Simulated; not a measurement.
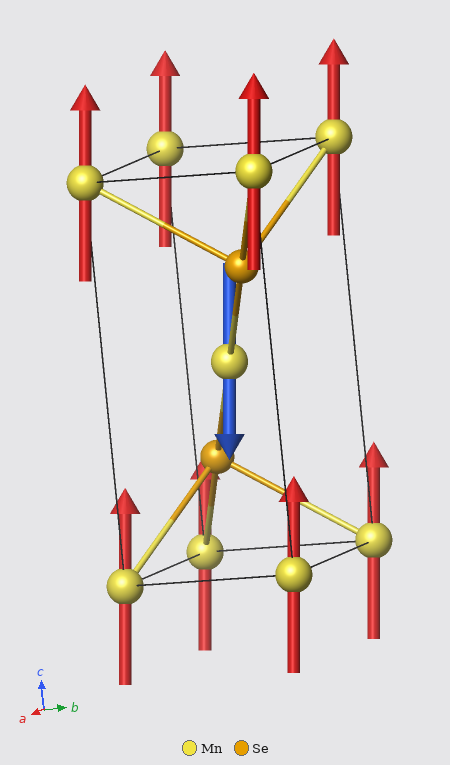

View slightly off an axis, drawn as a ball-and-stick model. One cell (the run's own, in a reduced setting) is framed, with atoms on its boundary repeated. Arrows are the site magnetic moments above 0.25 μB (those induced on non-metal atoms are left out); longer means larger, and red and blue are up and down (without spin-orbit coupling the axis itself is arbitrary).

This is the state reached for MnSe. The calculation used DFT PBEsol, scalar-relativistic, plane waves, PAW, with a 420 eV plane-wave basis, k-points about 0.20 Å⁻¹ apart, Gaussian smearing of 0.05 eV, collinear spins.

Question: How are the moments ordered?

Answer: Antiferromagnetic (within this cell). Site moments: 1 Mn +4.2 μB and 1 Mn −4.2 μB. The net spin moment of the whole cell is 0.0 μB.

The model was built from a structure as deposited in the Crystallography Open Database. Earlier steps of the study, as a rule a relaxation of our own, may have changed the cell and positions, so they can lie some per cent off the listed ones. The program was used for an electronic-structure calculation on it.

A run of the PBEsol single point behind this (4 atoms in its input) needed 6.2 s of wall time on 4 threads of Arm Neoverse V2, with a peak memory of 0.6 GiB. Launch command: `dft run input.yaml --threads 4 --pin off --max-ram 7168MiB --backend cpu --events-out ev --progress --plain --runs-dir out`. The host was shared, so the time is rough. The program was a development build.
